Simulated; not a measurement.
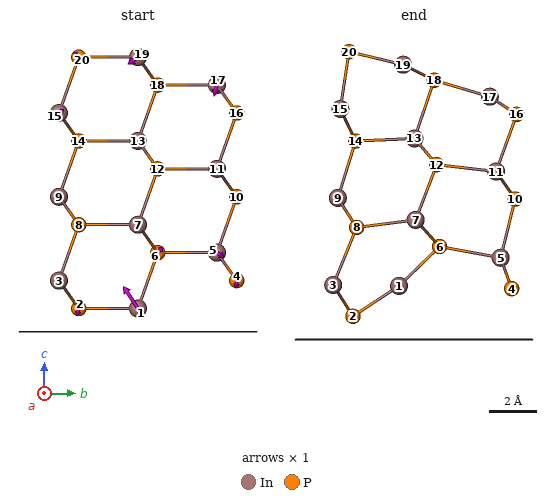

The structure of a slab of composition InP (cut from the F-43m phase) before (left) and after (right) a relaxation, at one scale. The purple arrows give the displacements, at their true length.

A ball-and-stick model of the 2 × 1 repeat of the cell, outlined in the plane, without the vacuum (origin shifted), seen along the a axis.

Case: (2 1 1) slab, atoms relaxed. The slab is the (2 1 1) face of InP.

Computed with an electronic-structure code, DFT PBEsol, scalar-relativistic, plane waves, PAW.

Input
```yaml
crystal:
  lattice:
    - [4.1565024026, 0.0, 0.0]
    - [0.0, 10.181310001, 0.0]
    - [0.0, 0.0, 25.7989100146]
  atoms:
    - { symbol: In, position: [0.5, 0.6666666667, 0.2907099562] }
    - { symbol: P, position: [0.5, 0.4166666667, 0.2907099562] }
    - { symbol: In, position: [0.0, 0.3333333333, 0.3372188548] }
    - { symbol: P, position: [0.0, 0.0833333333, 0.3372188548] }
    - { symbol: In, position: [0.5, 0.0, 0.3837277534] }
    - { symbol: P, position: [0.5, 0.75, 0.3837277534] }
    - { symbol: In, position: [0.0, 0.6666666667, 0.4302366521] }
    - { symbol: P, position: [0.0, 0.4166666667, 0.4302366521] }
    - { symbol: In, position: [0.5, 0.3333333333, 0.4767455507] }
    - { symbol: P, position: [0.5, 0.0833333333, 0.4767455507] }
    - { symbol: In, position: [0.0, 0.0, 0.5232544493] }
    - { symbol: P, position: [0.0, 0.75, 0.5232544493] }
    - { symbol: In, position: [0.5, 0.6666666667, 0.5697633479] }
    - { symbol: P, position: [0.5, 0.4166666667, 0.5697633479] }
    - { symbol: In, position: [0.0, 0.3333333333, 0.6162722466] }
    - { symbol: P, position: [0.0, 0.0833333333, 0.6162722466] }
    - { symbol: In, position: [0.5, 0.0, 0.6627811452] }
    - { symbol: P, position: [0.5, 0.75, 0.6627811452] }
    - { symbol: In, position: [0.0, 0.6666666667, 0.7092900438] }
    - { symbol: P, position: [0.0, 0.4166666667, 0.7092900438] }
basis:
  ecutwfc: 420
kpoints:
  mp_grid: { grid: [8, 4, 1] }
hamiltonian:
  xc: pbesol
scf:
  occupations: { method: gaussian, width: 0.05 }
output:
  forces: true
  eigenvalues: true
relax:
  adjacent_minimum: "off"
  f_tol: 0.02
  max_steps: 60
efield:
  axis: 3
  dipole_correction: true
  ramp_width: 0.04
```

Command:
```bash
dft run input.yaml --threads 2 --pin off --max-ram 5120MiB --backend cpu --events-out ev --progress --plain --runs-dir out
```

> Describe what moved and what it gained.

The largest move relative to the structure's centre is that of In1, 1.17 Å at 34° to the normal (+c side). By element the largest moves are In 1.17 Å, P 0.36 Å. The cell doesn't change. Near-neighbour distances that change, for instance: In1–P2 2.545 → 2.369 Å, In19–P20 2.545 → 2.389 Å, In3–P8 2.545 → 2.669 Å, In1–P6 2.545 → 2.428 Å. Bond angles that change, for instance: P2–In1–P6 109.5° → 169.2°, In15–P20–In19 109.5° → 85.2°, In1–P2–In3 109.5° → 89.4°. After 9 accepted moves (10 points after the start) the energy has fallen by 1.893 eV per cell of the calculation. Largest force component: 1.4 eV/Å at the start, 0.019 eV/Å at the end. 1 step only repeated the SCF at the same geometry. The run may lie on a higher electronic state than the lowest, so the end point isn't shown to be the ground-state structure.

Time and hardware: the PBEsol relaxation behind this (20 atoms in its input) took 11 min on 2 threads of Intel Xeon 6975P-C (Granite Rapids), with a peak memory of 2.4 GiB. The host was shared, and the program was a development build.
